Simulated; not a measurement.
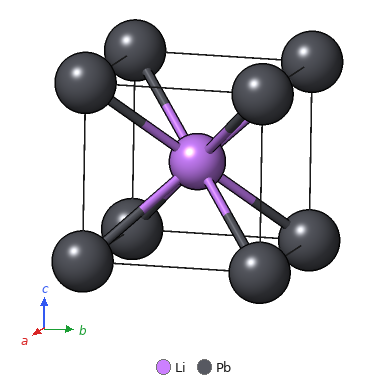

The structure above is drawn in ball-and-stick style and viewed slightly off an axis. One unit cell is framed, with atoms on its boundary repeated.

The box has a = 3.455 Å, b = 3.542 Å, c = 3.455 Å, α = 90.51°, β = 93.44°, γ = 89.49°.

### Read off the composition.

LiPb. The cell holds 1 Li, 1 Pb, counting shared atoms by their share.

### How many neighbours does Li have, and of what kind?

Each Li has eight Pb in a cubic arrangement at about 3.0 to 3.1 Å.

### Describe the connectivity.

The bonds build a three-dimensional framework.

### From which higher-symmetry structure does this one deviate slightly?

Strictly the space group is C2/m (No. 12, within 0.01 Å). It is a distorted form of a primitive cubic structure, space group Pm-3m (No. 221) within 0.45 Å: caesium chloride (CsCl, B2) type.

Starting structure: a structure as deposited in the Crystallography Open Database. The cell was then strained or its atoms displaced on purpose. A calculation with the program used it as input.

Run time: the PBEsol single point behind this (2 atoms in its input) needed 10 s on one thread (processor not recorded). The program was a development build.
